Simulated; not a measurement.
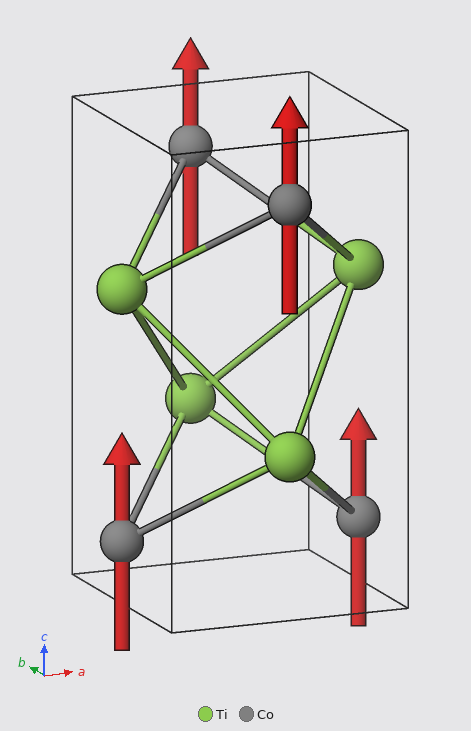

Shown here is a ball-and-stick view of the crystal, taken slightly off an axis. The lines enclose the simulation cell; boundary atoms appear with their images. Arrows are the site magnetic moments above 0.25 μB; longer means larger, and red and blue are up and down (without spin-orbit coupling the axis itself is arbitrary).

This is the state reached for TiCo. Setup: unnamed code, DFT PBEsol, scalar-relativistic, plane waves, PAW; an energy cutoff of 420 eV, a 14×14×8 k-point grid, Gaussian smearing of 0.1 eV, collinear spins.

Q: How are the moments ordered?

A: Ferromagnetic (within this cell). Site moments: 2 Co +1.0 μB. The net spin moment of the whole cell is 2.0 μB.

The initial geometry was a structure as deposited in the Crystallography Open Database, with elements exchanged, so it need not be a known form of the compound. It was relaxed with the program, DFT PBEsol, scalar-relativistic, plane waves, PAW.

Timing: the PBEsol cell relaxation behind this (4 atoms in its input) took 4.9 min of wall time on one thread of Arm Neoverse N1, with a peak memory of 0.74 GiB. The host was shared, and the program was a development build.
